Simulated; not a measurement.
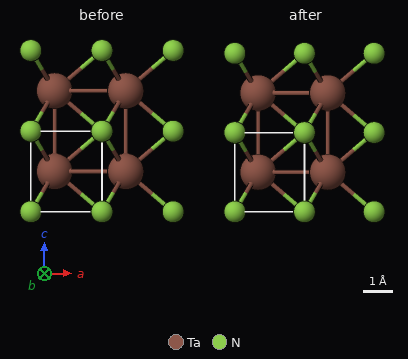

The structure of solid TaN (set up in P-6m2) before (left) and after (right) a relaxation, at one scale.

The picture is a ball-and-stick view of the cell of the calculation, repeated 2 × 1 × 2 with one cell outlined, seen along the b axis.

Case: relaxed at 25 GPa.

Method: DFT PBEsol, scalar-relativistic, plane waves, PAW.

Input
```yaml
crystal:
  lattice:
    - [2.9242701623, 0.0, 0.0]
    - [-1.4621350812, 2.5324922481, 0.0]
    - [0.0, 0.0, 2.8701686363]
  atoms:
    - { symbol: Ta, position: [0.3333333333, 0.6666666667, 0.5] }
    - { symbol: "N", position: [0.0, 0.0, 0.0] }
basis:
  ecutwfc: 420
kpoints:
  mp_grid: { grid: [18, 18, 14] }
hamiltonian:
  xc: pbesol
scf:
  occupations: { method: fermi_dirac, width: 0.15 }
output:
  forces: true
  stress: true
  eigenvalues: true
  write_density: true
  write_potential: true
  elf: true
  volumetric_format: npy
relax:
  adjacent_minimum: "off"
  f_tol: 0.001
  max_steps: 60
  cell: { stress_tol: 0.02, p_target: 25.0 }
```

Command:
```bash
dft run input.yaml --threads 1 --pin off --max-ram 3072MiB --backend cpu --events-out ev --progress --plain --runs-dir out
```

Question: Describe what moved and what it gained.

Answer: No atom moves by more than 0.005 Å relative to the cell. The volume changes by −5.9 %, with a = b 2.924 → 2.862 Å (−2.1 %), c 2.870 → 2.820 Å (−1.7 %). Some distances before and after: Ta1–Ta1 2.924 → 2.862 Å, Ta1–Ta1 (another image) 2.870 → 2.820 Å, Ta1–N2 2.216 → 2.172 Å. The space group stays P-6m2 (No. 187). After 4 accepted moves (7 points after the start) the energy has risen by 46.3 meV per atom. With the target pressure of 25 GPa, the enthalpy E + pV changes by −51.4 meV per atom. All forces vanish by symmetry, so only the cell relaxes. Pressure: 0.00 GPa at the start and 25.01 GPa at the end. The line search rejected the trial step at point 1 of the run, counted from 0. At 2 points the geometry stayed and the basis and grid were re-selected for the new cell (energy shift of 1.4 meV per atom at most each time).

The PBEsol cell relaxation behind this (2 atoms in its input) needed 3.6 min on one thread of Intel Xeon at 2.5 GHz (Skylake/Cascade Lake), with a peak memory of 0.46 GiB. The host was shared, so the time is rough. The program was a development build.
